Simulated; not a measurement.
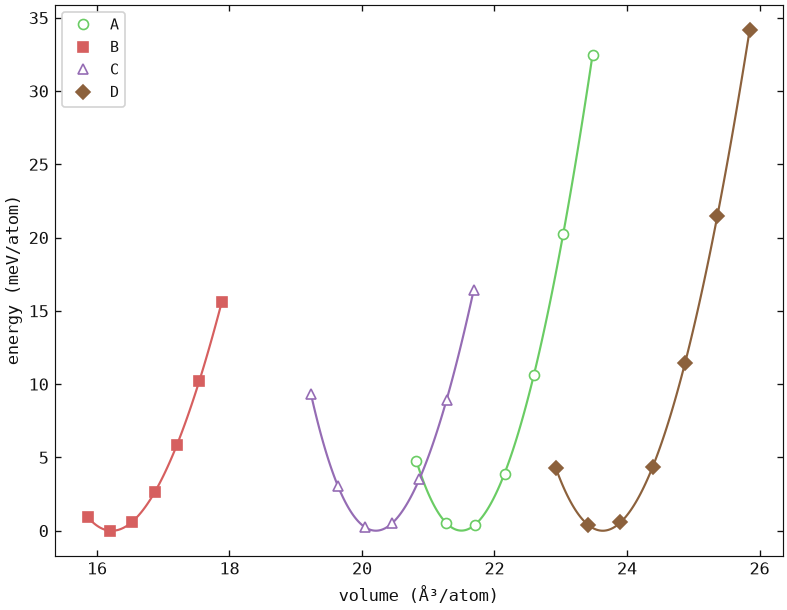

Plotted: energy against volume, with one curve for each compound, for AgCl, GeSe, LiCl and SnS (all in space group Fm-3m (No. 225)). The labels are replaced by letters.

Calculation: all-electron LAPW DFT, no spin polarisation; energies at scaled volumes of the given cell, shape and fractions fixed, counted from the fit's minimum, third-order Birch-Murnaghan fit. Level: PBEsol.

```json
{"setting": "occupations", "value": "Fermi–Dirac"}
{"setting": "smearing width", "value": "0.05 eV"}
{"setting": "potentials", "value": "all electron LAPW, scalar relativistic"}
```

**Which letter stands for which compound?**

A: GeSe; B: LiCl; C: AgCl; D: SnS.

Time and hardware: 4 timed runs behind this (PBEsol equation of state) took 16 to 88 s of wall time each, on one thread of various AMD EPYC and Arm Neoverse processors. Shared hosts; development build.
